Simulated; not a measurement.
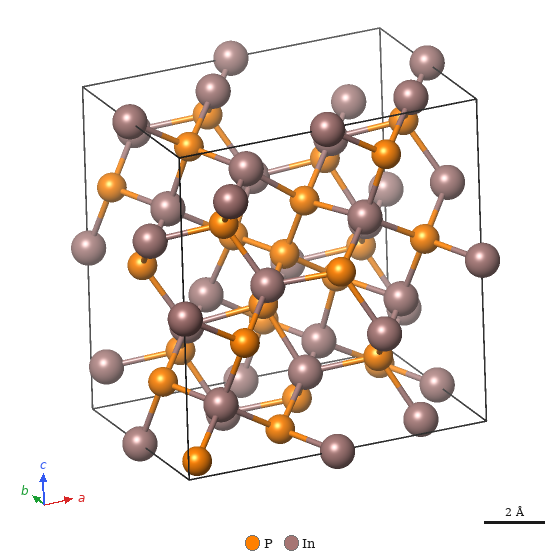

Figure: ball-and-stick view slightly off an axis. The edges of the supercell are marked. The host is InP, in a cell of 48 sites, and the cell carries a charge of +2.

> Describe the defect.

Phosphorus on an indium site (an antisite). It is bonded to four P in a tetrahedral arrangement at about 2.3 Å.

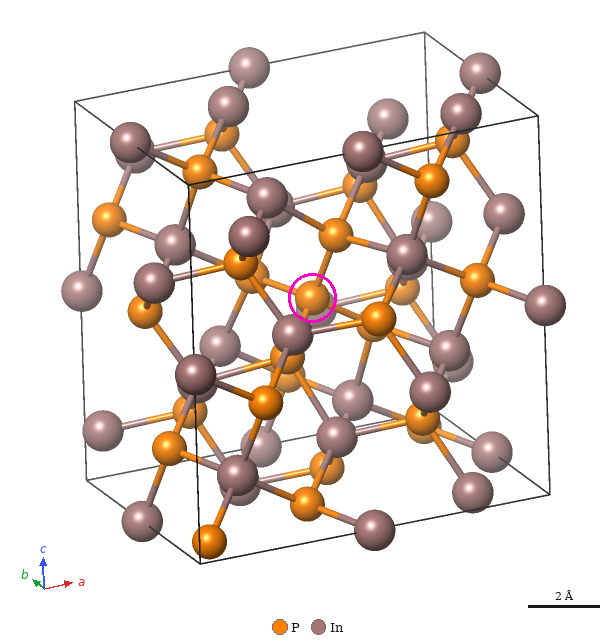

The same cell with a ring at the defect's site.

The atoms were relaxed in the host's cell with DFT PBE, scalar-relativistic, plane waves, PAW.

A run of the PBE relaxation behind this (48 atoms in its input) needed 3.6 min on 4 threads of Arm Neoverse V1, with a peak memory of 3.1 GiB. The machine was shared with other jobs. The program was a development build.
